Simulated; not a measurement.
# MnSi$_{7}$C$_{8}$: a changed input and its effect

System: MnSi$_{7}$C$_{8}$ (defect cell, 16 atoms in the cell, total charge +1).
Method of run 1: DFT PBE, scalar-relativistic, plane waves, PAW, spin-polarised.

The structure derives from a Materials Project entry. Text and figures count atoms from 1; the logs count them from 0 in places.

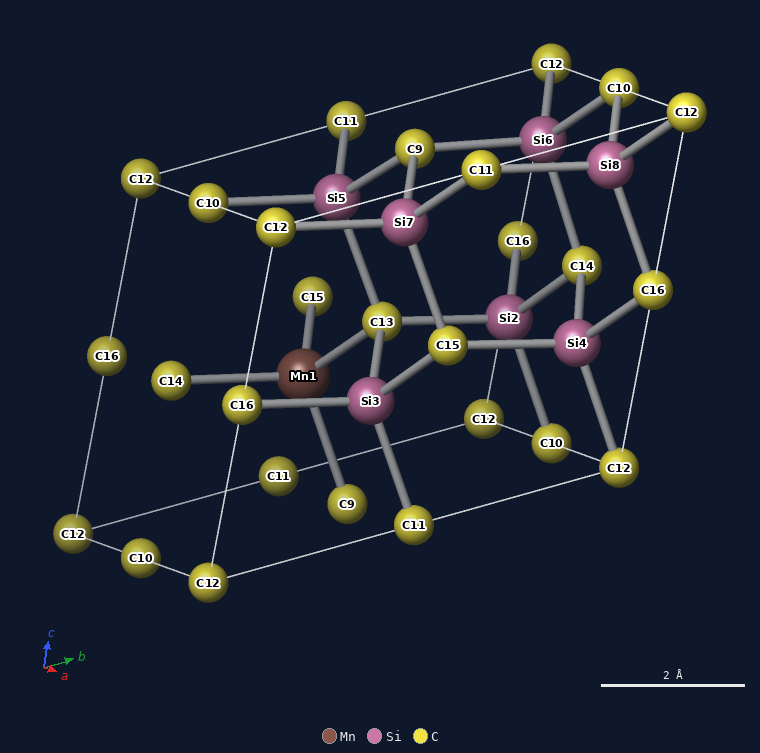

**Figure 1.** The input geometry (ball-and-stick view of the cell of the calculation, seen slightly off an axis; atoms are numbered from 1 in the order of the input). Near neighbours in the crystal (not all of them lie inside the picture): Mn has 4 C at 1.95 Å; Si has 4 C at 1.89 to 1.90 Å; C has 1 Mn at 1.95 Å and 3 Si at 1.89 Å; C has 4 Si at 1.89 to 1.90 Å.

## Input file, run 1
```yaml
crystal:
  lattice:
    - [0.0, 4.3797259415, -4.3797259415]
    - [4.3797259415, 4.3797259415, 0.0]
    - [4.3797259415, 0.0, -4.3797259415]
  atoms:
    - { symbol: Mn, position: [0.375, 0.375, 0.375], spin: 4.0 }
    - { symbol: Si, position: [0.3737741946, 0.8762258054, 0.3737741946] }
    - { symbol: Si, position: [0.8762258054, 0.3737741946, 0.3737741946] }
    - { symbol: Si, position: [0.8762258054, 0.8762258054, 0.3737741946] }
    - { symbol: Si, position: [0.3737741946, 0.3737741946, 0.8762258054] }
    - { symbol: Si, position: [0.3737741946, 0.8762258054, 0.8762258054] }
    - { symbol: Si, position: [0.8762258054, 0.3737741946, 0.8762258054] }
    - { symbol: Si, position: [0.875, 0.875, 0.875] }
    - { symbol: C, position: [0.5033433636, 0.5033433636, -0.0100300909] }
    - { symbol: C, position: [0.5002106214, -7.02071e-05, -7.02071e-05] }
    - { symbol: C, position: [0.9999297929, 0.5002106214, -7.02071e-05] }
    - { symbol: C, position: [0.9999297929, -7.02071e-05, -7.02071e-05] }
    - { symbol: C, position: [0.5033433636, 0.5033433636, 0.5033433636] }
    - { symbol: C, position: [0.5033433636, -0.0100300909, 0.5033433636] }
    - { symbol: C, position: [0.9899699091, 0.5033433636, 0.5033433636] }
    - { symbol: C, position: [0.9999297929, -7.02071e-05, 0.5002106214] }
  host:
    lattice:
      - [0.0, 2.1898629708, 2.1898629708]
      - [2.1898629708, 0.0, 2.1898629708]
      - [2.1898629708, 2.1898629708, 0.0]
    atoms:
      - { symbol: Si, position: [0.25, 0.25, 0.25] }
      - { symbol: C, position: [0.0, 0.0, 0.0] }
total_charge: 1
basis:
  ecutwfc: 420
  xc_grid: 2
kpoints:
  mp_grid: { grid: [3, 3, 3], shift: [0.0, 0.0, 0.0] }
hamiltonian:
  xc: pbe
scf:
  occupations: { method: gaussian, width: 0.01 }
output:
  forces: true
  stress: false
  eigenvalues: true
  populations: true
  charged_corrections:
    defect_position: [0.375, 0.375, 0.375]
    epsilon: [[10.3878, 0.0, 0.0], [0.0, 10.3878, 0.0], [0.0, 0.0, 10.3878]]
  write_density: true
  write_potential: true
  elf: true
  volumetric_format: npy
magnetization:
  spin_polarized: true
relax:
  adjacent_minimum: "off"
  f_tol: 0.025
  max_steps: 45
```

Launched with:
```bash
dft run input.yaml --threads 4 --pin off --max-ram 8192MiB --backend cpu --events-out ev --progress --plain --runs-dir out
```

Hardware: 4 threads of AMD EPYC (Zen 3), 64 GiB of memory available, shared host.

## Output, shortened to warnings, some set-up lines, iterations and results (run 1)
```
Basis set: ecut = 420 eV, 3287 PW (Γ), exchange–correlation on 90×90×90 points (8 copies of the dense FFT grid, shifted against one another)
Symmetry: 24 space group operations
k-points: 4 of 27 (time reversal used)
Initial density: superposition of atomic densities (chi_scale 0.1, normalization cell, long waves kept (reshape's long-wave potential 0.06 eV rms))
[...]
SCF iter   1: F=—  HF=-10379.882628 eV  |F-HF|=—  |Δ(HF+E_count)|=         —  Δρ=8.36e-2 (↑6.84e-2 ↓8.36e-2)  dr2=4.72e1  dr2_m=4.98e-1  M=2.222 μB ∫|m|=3.925 μB  β_m=0.30  …
SCF iter   2: F=—  HF=-10371.487573 eV  |F-HF|=—  |Δ(HF+E_count)|=    8.40e0  Δρ=5.16e-2 (↑4.14e-2 ↓5.16e-2)  dr2=1.56e1  dr2_m=5.99e-1  M=2.000 μB ∫|m|=3.737 μB  β_m=0.50  …
SCF iter   3: F=—  HF=-10367.774583 eV  |F-HF|=—  |Δ(HF+E_count)|=    3.71e0  Δρ=2.22e-2 (↑1.11e-2 ↓2.22e-2)  dr2=1.62e0  dr2_m=1.23e-1  M=2.000 μB ∫|m|=3.402 μB  β_m=0.53  …
SCF iter   4: F=—  HF=-10367.922061 eV  |F-HF|=—  |Δ(HF+E_count)|=   1.47e-1  Δρ=1.67e-2 (↑1.67e-2 ↓7.40e-3)  dr2=3.04e-1  dr2_m=1.46e-1  M=2.000 μB ∫|m|=3.189 μB  β_m=0.62  …
SCF iter   5: F=—  HF=-10367.939771 eV  |F-HF|=—  |Δ(HF+E_count)|=   1.77e-2  Δρ=7.58e-3 (↑7.58e-3 ↓3.59e-3)  dr2=4.86e-2  dr2_m=3.94e-2  M=2.000 μB ∫|m|=2.993 μB  β_m=0.76  …
[... 28 lines ...]
SCF iter   2: F=—  HF=-10368.099182 eV  |F-HF|=—  |Δ(HF+E_count)|=   2.08e-8  Δρ=1.15e-6 (↑1.15e-6 ↓7.95e-7)  dr2=2.79e-9  dr2_m=5.49e-10  M=2.000 μB ∫|m|=2.568 μB  β_m=0.47  …
SCF iter   3: F=—  HF=-10368.099182 eV  |F-HF|=—  |Δ(HF+E_count)|=   2.40e-9  Δρ=7.01e-7 (↑6.02e-7 ↓7.01e-7)  dr2=3.98e-9  dr2_m=1.32e-10  M=2.000 μB ∫|m|=2.568 μB  β_m=0.70  …
SCF iter   4: F=-10368.099182 eV  HF=-10368.099182 eV  |F-HF|=1.66e-10  |Δ(HF+E_count)|=   7.80e-9  Δρ=2.48e-7 (↑2.48e-7 ↓1.93e-7)  dr2=2.47e-10  dr2_m=4.92e-11  M=2.000 μB …
SCF 4 converged in 4 iterations: F = -10368.099182 eV  dr2 = 2.47e-10
relax step   4: F+E_penalty+E_count = -10368.09918167 eV  Δ(F+E_penalty+E_count) = -1.061e-6 eV  max|allowed force component| = 2.039e-2 eV/Å  Δτ_max = 0.0000 Å  (4 SCF …
SCF converged after 4 iterations
Magnetization: 2.0000 μB (38.0000 up, 36.0000 down)
Absolute magnetization: 2.5681 μB (∫|ρ↑−ρ↓|, with the PAW one-centre terms)
Spin contamination: 0.0821 ħ² per cell (⟨S²⟩ above its minimum at these occupations)
Per-site moments (μB) at R_I (Å): [(1.7765028209432088, 0.7911021761124013), (0.010424052064275121, 0.773580570954892), (0.010424052064275406, 0.7735805709548917), (0.010424052064275255, 0.7735805709548919), (0.010424052064275144, 0.773580570954892), (0.010424052064275071, 0.7735805709548919), …
Free energy (F): -10368.099182 eV
Harris-Foulkes:  -10368.099182 eV  (|F-HF|=1.66e-10)
Internal energy: -10368.099182 eV  (E = F + TS)
E sigma→0 (E₀):  -10368.099182 eV
Fermi energy:    10.040937 eV
--- Per-component energies (eV) ---
  E_band       = -100.523457
  E_kinetic    = 1318.830640
  E_local      = -3733.543492  (includes V_loc(G=0)·N_el)
  E_nonlocal   = 623.890928
  E_hartree    = 1503.294428
  E_xc         = -887.477494
  E_vxc        = -953.991811  (∫ρ·V_xc dr)
  E_paw        = -5678.806075  (= ΣΔE_a)
  E_vpaw       = -362.299164  (= ΣTr[D̂ρ^β])
  E_aug_tail   = 0.000078  (compensation charges beyond the density's cutoff)
  E_ewald      = -3514.288194
  E_smearing   = -0.000000  (= −TS)
  E_closure    = 0.000000  (closes the sum)
  E_deformation_potential = 18.322490  (in the stress; not in F)
  Σ components = -10368.099182   (vs F -10368.099182, Δ=0.00e0)
--- Forces (eV/Å), atoms counted from 1 ---
  atom   1  Mn     0.00000000     0.00000000     0.00000000
  atom   2  Si     0.00000000     0.00000000    -0.01171320
  atom   3  Si     0.01171320     0.00000000     0.00000000
  atom   4  Si     0.00000000    -0.01171320    -0.00000000
  atom   5  Si     0.00000000     0.01171320     0.00000000
  atom   6  Si    -0.01171320     0.00000000     0.00000000
  atom   7  Si     0.00000000     0.00000000     0.01171320
  atom   8  Si     0.00000000     0.00000000     0.00000000
  atom   9  C      0.02038649    -0.02038649    -0.02038649
  atom  10  C      0.00767892    -0.00767892     0.00767892
  atom  11  C     -0.00767892    -0.00767892    -0.00767892
  atom  12  C      0.00767892     0.00767892    -0.00767892
  atom  13  C     -0.02038649    -0.02038649     0.02038649
[...]
```

The input of run 2 differs as follows (lines with − go, lines with + come):
```diff
-    - { symbol: Mn, position: [0.375, 0.375, 0.375], spin: 4.0 }
+    - { symbol: Mn, position: [0.375, 0.375, 0.375], spin: 1.0 }
-total_charge: 1
```

How does run 2 compare with run 1?

The total energies belong to different systems, so their difference says nothing on which is more stable or more accurate. The gap of 0.90 eV on the mesh closes. The net moment of the cell goes from 2.00 to 3.00 μB. A charged cell is computed with a uniform neutralising background, so its energy and pressure depend on the cell and aren't those of a real crystal. The SCF takes 16 iterations over all geometry steps against 30. On the same kind of shared host run 2 took about 0.5 times as long.

## Output, shortened to warnings, some set-up lines, iterations and results (run 2)
```
Basis set: ecut = 420 eV, 3287 PW (Γ), exchange–correlation on 90×90×90 points (8 copies of the dense FFT grid, shifted against one another)
Symmetry: 24 space group operations
k-points: 4 of 27 (time reversal used)
Initial density: superposition of atomic densities (chi_scale 0.1, normalization cell, long waves kept (reshape's long-wave potential 0.06 eV rms))
[...]
SCF iter   1: F=—  HF=-10369.078888 eV  |F-HF|=—  |Δ(HF+E_count)|=         —  Δρ=7.31e-2 (↑7.31e-2 ↓7.15e-2)  dr2=4.29e1  dr2_m=9.32e-2  M=1.000 μB ∫|m|=1.158 μB  β_m=0.30  …
SCF iter   2: F=—  HF=-10360.327137 eV  |F-HF|=—  |Δ(HF+E_count)|=    8.75e0  Δρ=4.30e-2 (↑4.30e-2 ↓4.09e-2)  dr2=1.48e1  dr2_m=5.31e-2  M=1.004 μB ∫|m|=1.195 μB  β_m=0.49  …
SCF iter   3: F=—  HF=-10357.374958 eV  |F-HF|=—  |Δ(HF+E_count)|=    2.95e0  Δρ=1.35e-2 (↑1.26e-2 ↓1.35e-2)  dr2=7.23e-1  dr2_m=9.43e-3  M=1.118 μB ∫|m|=1.289 μB  β_m=0.54  …
SCF iter   4: F=—  HF=-10357.195419 eV  |F-HF|=—  |Δ(HF+E_count)|=   1.80e-1  Δρ=9.62e-3 (↑9.62e-3 ↓6.59e-3)  dr2=4.90e-1  dr2_m=8.81e-3  M=1.150 μB ∫|m|=1.345 μB  β_m=0.55  …
SCF iter   5: F=—  HF=-10357.174624 eV  |F-HF|=—  |Δ(HF+E_count)|=   2.08e-2  Δρ=5.18e-3 (↑2.11e-3 ↓5.18e-3)  dr2=2.38e-2  dr2_m=1.50e-2  M=1.360 μB ∫|m|=1.504 μB  β_m=0.78  …
[... 10 lines ...]
SCF iter   1: F=—  HF=-10357.505453 eV  |F-HF|=—  |Δ(HF+E_count)|=         —  Δρ=6.13e-6 (↑4.95e-6 ↓6.13e-6)  dr2=8.19e-8  dr2_m=3.33e-8  M=3.000 μB ∫|m|=3.489 μB  β_m=0.65  …
SCF iter   2: F=—  HF=-10357.505453 eV  |F-HF|=—  |Δ(HF+E_count)|=   1.47e-9  Δρ=2.72e-6 (↑2.72e-6 ↓2.65e-6)  dr2=5.40e-9  dr2_m=1.01e-8  M=3.000 μB ∫|m|=3.489 μB  β_m=0.62  …
SCF iter   3: F=-10357.505453 eV  HF=-10357.505453 eV  |F-HF|=7.23e-8  |Δ(HF+E_count)|=   1.18e-8  Δρ=3.58e-6 (↑2.23e-6 ↓3.58e-6)  dr2=7.84e-8  dr2_m=8.23e-10  M=3.000 μB …
SCF 2 converged in 3 iterations: F = -10357.505453 eV  dr2 = 7.84e-8
relax step   2: F+E_penalty+E_count = -10357.50545340 eV  Δ(F+E_penalty+E_count) = -5.091e-7 eV  max|allowed force component| = 2.387e-2 eV/Å  Δτ_max = 0.0000 Å  (3 SCF …
SCF converged after 3 iterations
Magnetization: 3.0000 μB (39.0000 up, 36.0000 down)
Absolute magnetization: 3.4893 μB (∫|ρ↑−ρ↓|, with the PAW one-centre terms)
Spin contamination: 0.1403 ħ² per cell (⟨S²⟩ above its minimum at these occupations)
Per-site moments (μB) at R_I (Å): [(2.4127750851075014, 0.8032207673486104), (0.012498088589612323, 0.778229445282976), (0.012498088589612693, 0.7782294452829763), (0.012498088589612343, 0.7782294452829762), (0.01249808858961233, 0.7782294452829759), (0.012498088589612372, 0.7782294452829766), …
Free energy (F): -10357.505453 eV
Harris-Foulkes:  -10357.505453 eV  (|F-HF|=7.23e-8)
Internal energy: -10357.504972 eV  (E = F + TS)
E sigma→0 (E₀):  -10357.505212 eV
Entropy (-TS):   -0.000482 eV (-0.030 meV/atom)
Fermi energy:    10.720798 eV
--- Per-component energies (eV) ---
  E_band       = -82.276099
  E_kinetic    = 1338.368448
  E_local      = -3715.626393  (includes V_loc(G=0)·N_el)
  E_nonlocal   = 631.568811
  E_hartree    = 1499.433709
  E_xc         = -898.933659
  E_vxc        = -968.888280  (∫ρ·V_xc dr)
  E_paw        = -5682.050171  (= ΣΔE_a)
  E_vpaw       = -366.547961  (= ΣTr[D̂ρ^β])
  E_aug_tail   = 0.000078  (compensation charges beyond the density's cutoff)
  E_ewald      = -3530.265795
  E_smearing   = -0.000482  (= −TS)
  E_closure    = 0.000000  (closes the sum)
  Σ components = -10357.505453   (vs F -10357.505453, Δ=0.00e0)
--- Forces (eV/Å), atoms counted from 1 ---
  atom   1  Mn     0.00000000    -0.00000000    -0.00000000
  atom   2  Si     0.00000000     0.00000000     0.02386727
  atom   3  Si    -0.02386727     0.00000000     0.00000000
  atom   4  Si     0.00000000     0.02386727    -0.00000000
  atom   5  Si     0.00000000    -0.02386727    -0.00000000
  atom   6  Si     0.02386727     0.00000000    -0.00000000
  atom   7  Si     0.00000000     0.00000000    -0.02386727
  atom   8  Si     0.00000000     0.00000000     0.00000000
  atom   9  C     -0.00186744     0.00186744     0.00186744
  atom  10  C     -0.00823405     0.00823405    -0.00823405
  atom  11  C      0.00823405     0.00823405     0.00823405
  atom  12  C     -0.00823405    -0.00823405     0.00823405
  atom  13  C      0.00186744     0.00186744    -0.00186744
  atom  14  C     -0.00186744    -0.00186744    -0.00186744
[...]
```

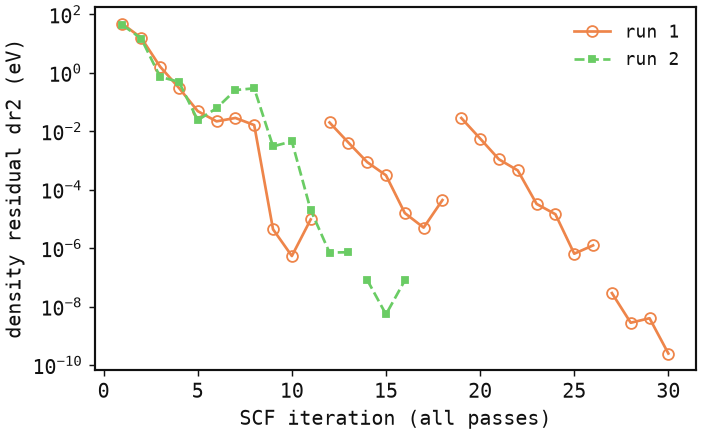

**Figure 2.** Convergence of the two runs: density residual dr2 against the SCF iteration. A break in a curve parts two SCF passes. Run 1 takes 30 iterations in all, and run 2 takes 16.

## The two runs side by side

| quantity | run 1 | run 2 |
| --- | --- | --- |
| outcome | converged | converged |
| free energy per atom (eV) | −648.0062 | −647.3441 |
| gap on the mesh (eV) | 0.90 | 0.00 |
| net moment of the cell (μB) | 2.00 | 3.00 |
| absolute moment of the cell (μB) | 2.57 | 3.49 |
| largest force (eV/Å) | 0.035 | 0.024 |
| SCF iterations | 30 | 16 |
| irreducible k-points | 4 | 4 |
| wall time (shared host) | 12 s | 6.2 s |
